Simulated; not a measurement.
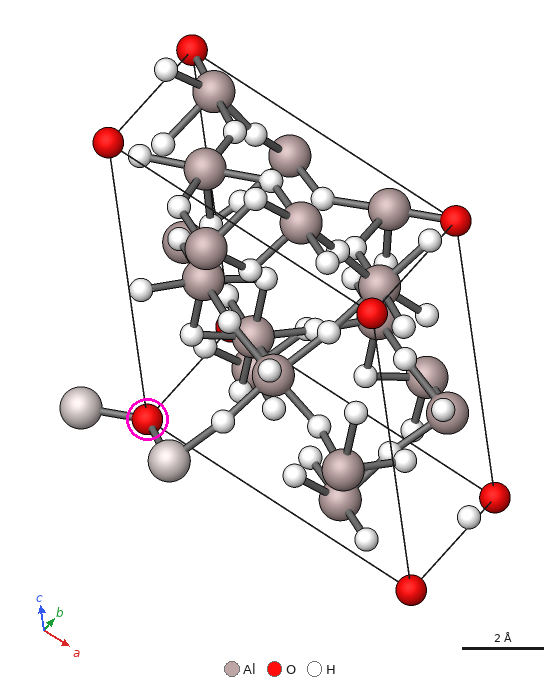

An orthographic ball-and-stick view of the structure, slightly off an axis. The lines enclose the cell (the run's own, in a reduced setting); boundary atoms appear with their images. The neighbours of the ringed atom that lie outside the box are added in fainter colours.

The composition is Al₁₂H₃₅O.

**Describe the coordination of H.**

Each H has two Al at about 1.6 to 1.8 Å.

**Which atom does the ring mark, and what are its neighbours?**

It is the only oxygen atom in the cell, bonded to two Al in a bent arrangement at about 1.7 Å.

**Does the bonding give isolated units, chains, sheets or a framework?**

The bonds build a three-dimensional framework.

The structure was taken from a structure listed in the Materials Project, repeated into a supercell with a point defect put in. The atoms were relaxed in a fixed cell with DFT, PBE, plane-wave PAW, scalar-relativistic.

The run behind this (48 atoms in its input) took 13 min (wall time) on one thread of Intel Xeon at 2.5 GHz (Skylake/Cascade Lake), with a peak memory of 1 GiB. The host was shared, and the program was a development build.
